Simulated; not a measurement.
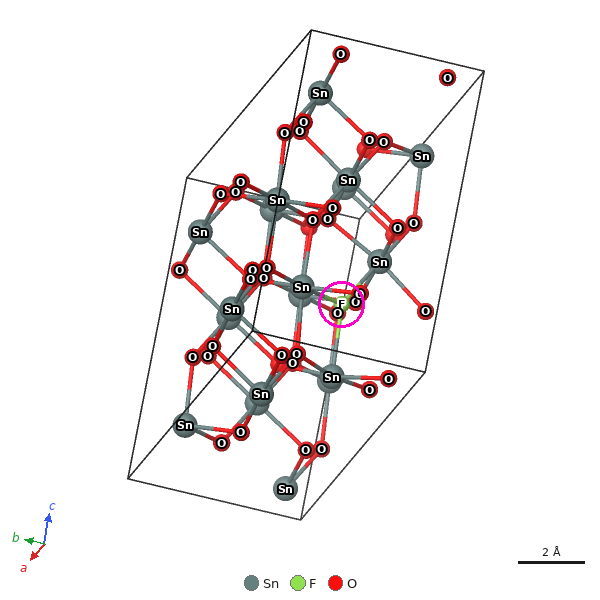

Crystal structure, ball-and-stick style, seen from a general direction. The supercell is drawn as a box. The host is SnO₂, in a cell of 48 sites, and the cell carries a charge of +1. A ring marks the defect's site.

Q: How does this supercell depart from the perfect host?

A: Fluorine on an oxygen site (a substitutional impurity). It is bonded to three Sn at about 2.2 Å.

The atoms were relaxed in the host's cell with the program, DFT PBE, scalar-relativistic, plane waves, PAW.

Timing: a run of the PBE relaxation behind this (48 atoms in its input) needed 2.6 min on 4 threads of Arm Neoverse N1, with a peak memory of 2.4 GiB. The machine was shared, so the time is rough. The program was a development build.
